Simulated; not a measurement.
Here is a crystal structure:

```
Li Mg
1.0
     3.54645    0.00000    0.00000
     0.00000    5.06267    0.00000
     0.00000    0.00000    4.62409
Li Mg
2 2
Direct
  0.00000 0.00000 0.00000
  0.50000 0.50000 0.00000
  0.50000 0.00000 0.50000
  0.00000 0.50000 0.50000
```

Question: Characterise the structure given above.

Answer: The stoichiometry is LiMg. The symmetry is that of Cmmm (No. 65), on a base-centred orthorhombic lattice. The cell has 4 atoms, namely 2 Li, 2 Mg.

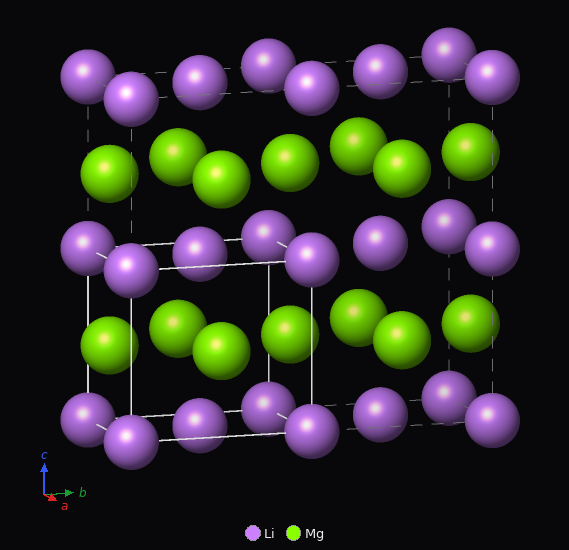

The image is a spheres-only drawing of a crystal, viewed slightly off an axis. One conventional unit cell is drawn solid; the view covers 1×2×2 cells.

Starting structure: a structure listed in the Materials Project. The cell was then strained or its atoms displaced on purpose. The program was used for an electronic-structure calculation on it.

Cost: the LDA single point behind this (2 atoms in its input) took 10 s of wall time on one thread (processor not recorded). The program was a development build.
